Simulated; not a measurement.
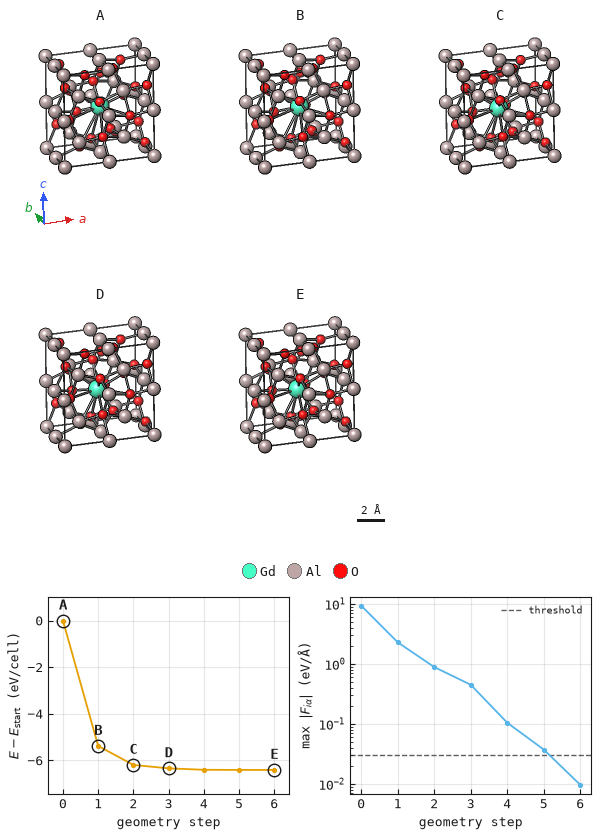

Frames of a relaxation of a defect cell of composition GdAl15O24, marked on the history of the run. Style: ball-and-stick. Shown: the cell of the calculation (origin shifted), slightly off an axis.

Level of theory: DFT PBEsol, scalar-relativistic, plane waves, PAW. Set-up: plane-wave cutoff 420 eV; k-point mesh 2 × 2 × 2; occupations gaussian; smearing width 0.02 eV; mesh shifted by (0.5, 0.5, 0.5); collinear spin; atoms relaxed in a fixed cell; force threshold 0.03 eV/Å; at most 40 steps.

### What happens along the run?

The largest move is that of the Gd atom, 0.42 Å along [−1 −1 −1]. Largest moves by element: Gd 0.42 Å, O 0.36 Å, Al 0.09 Å. The cell stays as it was. Some distances before and after: Gd–O 3.438 → 2.974 Å, Gd–O 1.974 → 2.348 Å, Al–Gd 2.657 → 2.999 Å, Gd–O 1.861 → 2.068 Å. Bond angles that change, for instance: Gd–O–Al 132.2° → 114.6°, Al–O–Al 132.2° → 147.9°, Gd–O–Al 120.3° → 107.1°. Over 6 geometry steps the energy falls by 6.406 eV per cell of the calculation. The largest force component goes from 9.4 to 0.0097 eV/Å. From step 0 to 1: O atoms move most (0.19 Å), energy −5.377 eV per cell of the calculation. From step 1 to 2: the Gd atom moves most (0.14 Å), energy −0.815 eV per cell of the calculation. From step 2 to 3: the Gd atom moves most (0.20 Å), energy −0.146 eV per cell of the calculation. From step 3 to 6: O atoms move most (0.03 Å), energy −68.4 meV per cell of the calculation.

```json
{"step": "0", "E − E(0), meV/atom": "0.00", "largest force component, eV/Å": "9.3867"}
{"step": "1", "E − E(0), meV/atom": "-134.42", "largest force component, eV/Å": "2.3018"}
{"step": "2", "E − E(0), meV/atom": "-154.79", "largest force component, eV/Å": "0.8904"}
{"step": "3", "E − E(0), meV/atom": "-158.43", "largest force component, eV/Å": "0.4515"}
{"step": "4", "E − E(0), meV/atom": "-159.96", "largest force component, eV/Å": "0.1050"}
{"step": "5", "E − E(0), meV/atom": "-160.13", "largest force component, eV/Å": "0.0375"}
{"step": "6", "E − E(0), meV/atom": "-160.14", "largest force component, eV/Å": "0.0097"}
```

Limits of the set-up: the periodic images lie only 7.0 Å apart, so the values are limited by the cell's size.

The PBEsol relaxation behind this (40 atoms in its input) took 37 s of wall time on 8 threads of Arm Neoverse V2, with a peak memory of 1.3 GiB. Command: `dft run input.yaml --threads 8 --pin off --max-ram 16384MiB --backend cpu --events-out ev --progress --plain --runs-dir out`. The host was shared, so the time is rough. The program was a development build.
